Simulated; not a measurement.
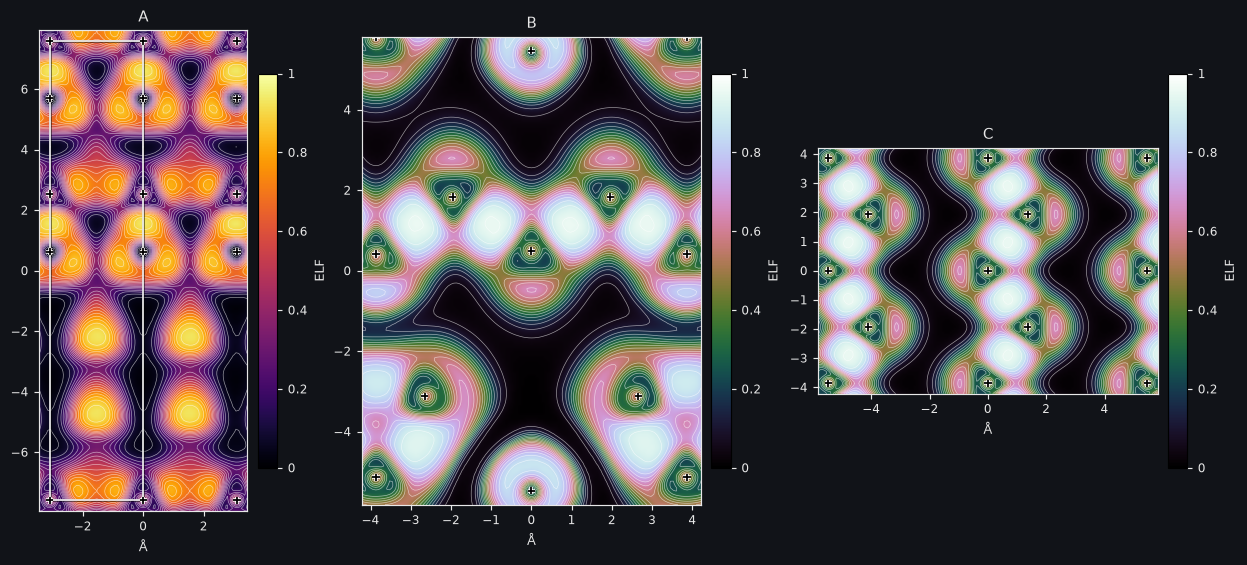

The ELF of 3 systems, each on a plane through atoms (crosses mark nuclei in the plane).

All numbers below come from DFT PBE, scalar-relativistic, plane waves, PAW.

System 1: Si$_{15}$O (cell charge −1, with a compensating background) (cell with a defect), the (101̄) plane of the calculation cell. The program warned that a starting moment wasn't kept; spin-polarised, but the moments vanished.

```
O Si
1.0
     0.00000    5.46968   -5.46968
     5.46968    5.46968    0.00000
     5.46968    0.00000   -5.46968
O Si
1 15
Direct
  0.07375 0.17497 0.07407
  0.10438 0.64437 0.10466
  0.63866 0.13275 0.11382
  0.63867 0.61253 0.11382
  0.11355 0.13275 0.63895
  0.11355 0.61252 0.63896
  0.61205 0.13669 0.61234
  0.61864 0.63011 0.61892
  0.28793 0.61759 0.28821
  0.28794 0.30406 0.28822
  0.73344 0.76059 0.24315
  0.80596 0.23875 0.21430
  0.24286 0.76060 0.73372
  0.21400 0.23874 0.80628
  0.74092 0.76159 0.74119
  0.74091 0.25407 0.74118
```

System 2: SiC, the (010) plane of the conventional cell. Space group P6₃mc.

```
Si C
1.0
     3.09500    0.00000    0.00000
    -1.54750    2.68035    0.00000
     0.00000    0.00000   15.18644
Si C
6 6
Direct
  0.00000 0.00000 0.12504
  0.00000 0.00000 0.62504
  0.33333 0.66667 0.29182
  0.66667 0.33333 0.79182
  0.33333 0.66667 0.95831
  0.66667 0.33333 0.45831
  0.00000 0.00000 0.99969
  0.00000 0.00000 0.49969
  0.33333 0.66667 0.16683
  0.66667 0.33333 0.66683
  0.33333 0.66667 0.83332
  0.66667 0.33333 0.33332
```

System 3: Si, the (110) plane of the conventional cell. Space group Fd-3m.

```
CELL_PARAMETERS angstrom
5.46968 0.00000 0.00000
0.00000 5.46968 0.00000
0.00000 0.00000 5.46968
ATOMIC_POSITIONS crystal
Si 0.25000 0.25000 0.25000
Si 0.75000 0.75000 0.25000
Si 0.75000 0.25000 0.75000
Si 0.25000 0.75000 0.75000
Si 0.00000 0.00000 0.00000
Si 0.50000 0.50000 0.00000
Si 0.50000 0.00000 0.50000
Si 0.00000 0.50000 0.50000
```

Q: Match each panel to its system.

A: Panel A is system 2, SiC: the plane holds Si and C. Si–C (1.90 Å): the ELF peaks at about 0.95 between the atoms: a shared electron pair. Panel B is system 1, Si$_{15}$O: the plane holds O and Si. Si–Si (2.35 Å): the ELF peaks at about 0.90 between the atoms. Panel C is system 3, Si: the plane holds Si. Si–Si (2.37 Å): the ELF peaks at about 0.95 between the atoms: a shared electron pair.

Wall-clock times: PBE cell relaxation (2 runs, 2 to 12 atoms), 1.9 to 26 s each on 2 to 4 threads; PBE relaxation (16 atoms), 74 s on 2 threads. They ran on various AMD EPYC and Arm Neoverse processors. Launch command of the longest: `dft run input.yaml --threads 2 --pin off --max-ram 5120MiB --backend cpu --events-out ev --progress --plain --runs-dir out`. This isn't a like-for-like benchmark. The hosts were shared, so the times are rough. The program was a development build.
